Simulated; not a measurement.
Cell and atoms:

```
CELL_PARAMETERS angstrom
3.18000 0.00000 0.00000
-1.59000 2.75396 0.00000
0.00000 0.00000 12.50000
ATOMIC_POSITIONS crystal
W 0.33333 0.66667 0.25000
W 0.66667 0.33333 0.75000
S 0.33333 0.66667 0.62000
S 0.66667 0.33333 0.12000
S 0.33333 0.66667 0.88000
S 0.66667 0.33333 0.38000
```

Q: What would you see if this were drawn?

A: The formula is WS2. The space group is P6_3/mmc (No. 194); the lattice is primitive hexagonal. It belongs to the family called 2H molybdenite (MoS₂) type. Cell content: 2 W, 4 S, that is 2 formula units. The polyhedra are WS6 trigonal prisms; they share edges. W is coordinated by six S in a trigonal prismatic arrangement at 2.45 Å. S is surrounded by three W in a trigonal pyramidal arrangement at 2.45 Å. Some metal-metal contacts may not be counted. The contacts within bonding distance build WS2 layers parallel to (001).

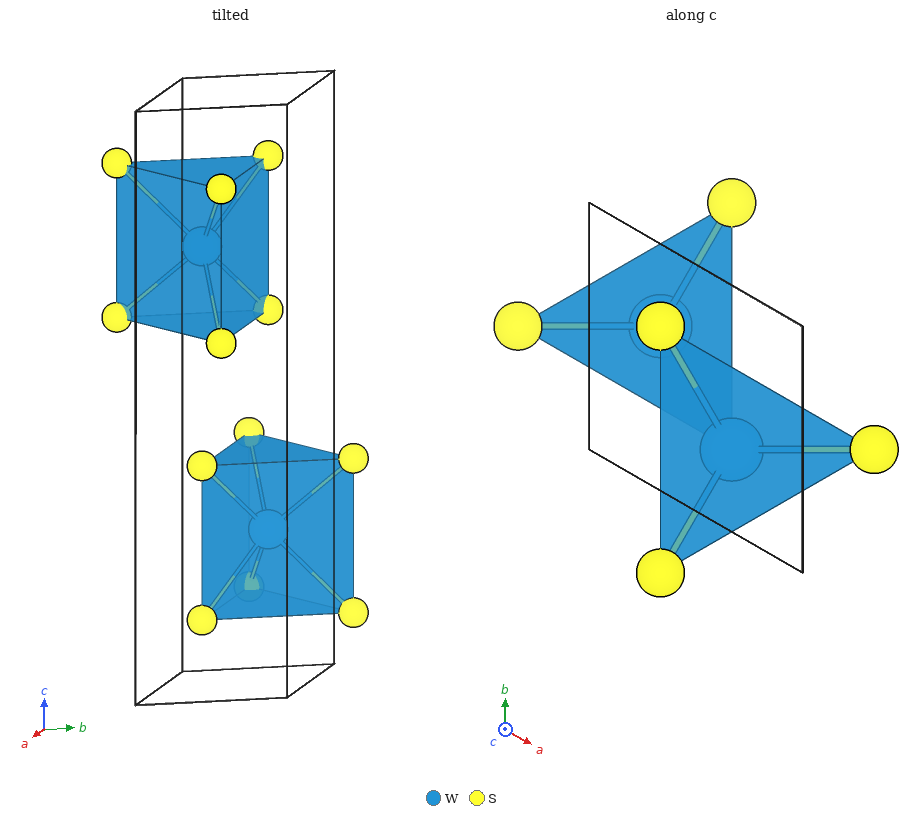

The image is a polyhedral drawing of a crystal, viewed slightly off an axis and along the c axis. The conventional unit cell is outlined; an atom on or near a face, edge or corner is repeated at each equivalent position. Some neighbours outside the box are added.

The model was built from a structure based on an entry of the Crystallography Open Database. Earlier steps of the study, as a rule a relaxation of our own, may have changed the cell and positions, so they can lie some per cent off the listed ones. It went into a calculation with the program.

At this level of theory the run's own cell isn't at rest (forces up to 1.1 eV/Å), so its distances can differ from those at equilibrium, the more so the softer the solid.

A run of the PBE single point behind this (6 atoms in its input) took 6.4 s of wall time on one thread of Intel Xeon at 2.5 GHz (Skylake/Cascade Lake), with a peak memory of 0.38 GiB. The command was `dft run input.yaml --threads 1 --pin off --max-ram 2560MiB --backend cpu --events-out ev --progress --plain --runs-dir out`. The host was shared with other jobs. The program was a development build.
